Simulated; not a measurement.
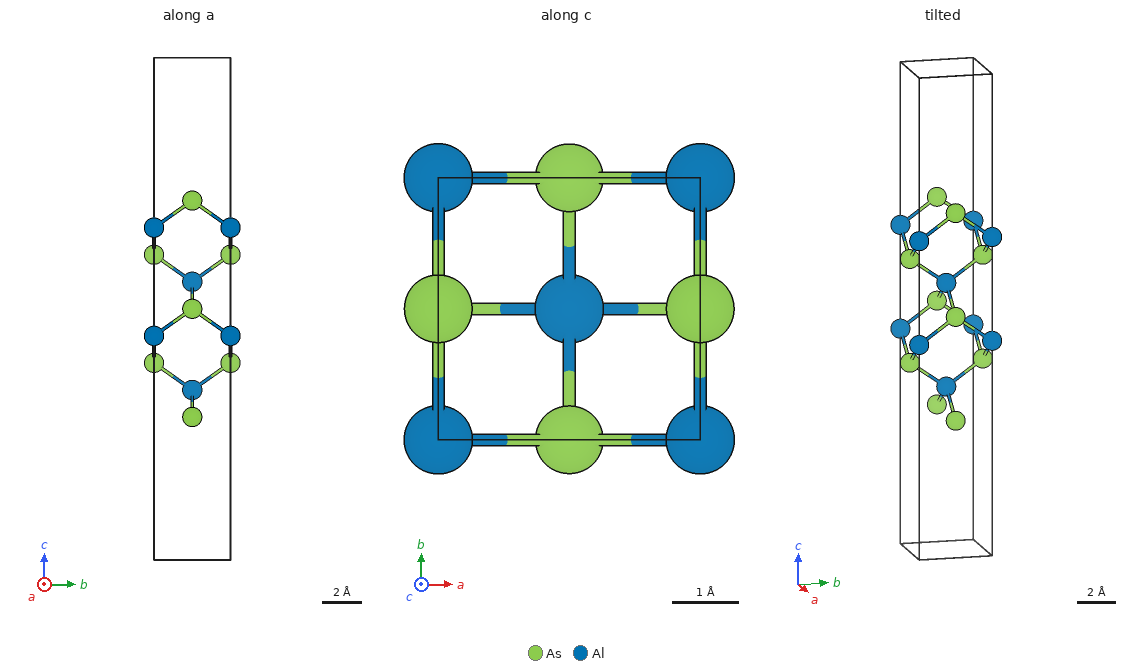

The crystal in a ball-and-stick representation, seen along the a axis, along the c axis and slightly off an axis. The simulation cell is drawn as a box.

Give a description of the structure.

- The formula is Al₄As₅.
- Cell content: 4 Al, 5 As, that is 1 formula unit.
- About every Al there are four As in a tetrahedral arrangement at about 2.5 Å. As takes three kinds of site: two a cell with two Al in a bent arrangement at about 2.5 Å; two a cell with four Al in a tetrahedral arrangement at about 2.5 Å; one a cell with four Al in a tetrahedral arrangement at about 2.5 Å.
- The bonds build Al4As5 layers parallel to (001).

Origin of the cell: a structure as deposited in the Crystallography Open Database, from which, or from its relaxed cell, a slab was cut. Earlier steps of the study may have refined or changed the cell and positions. The program was used for an electronic-structure calculation on it.

The PBEsol single point behind this (9 atoms in its input) needed 66 s (wall time) on one thread of Arm Neoverse V1, with a peak memory of 0.61 GiB. The host was shared, so the time is rough. The program was a development build.
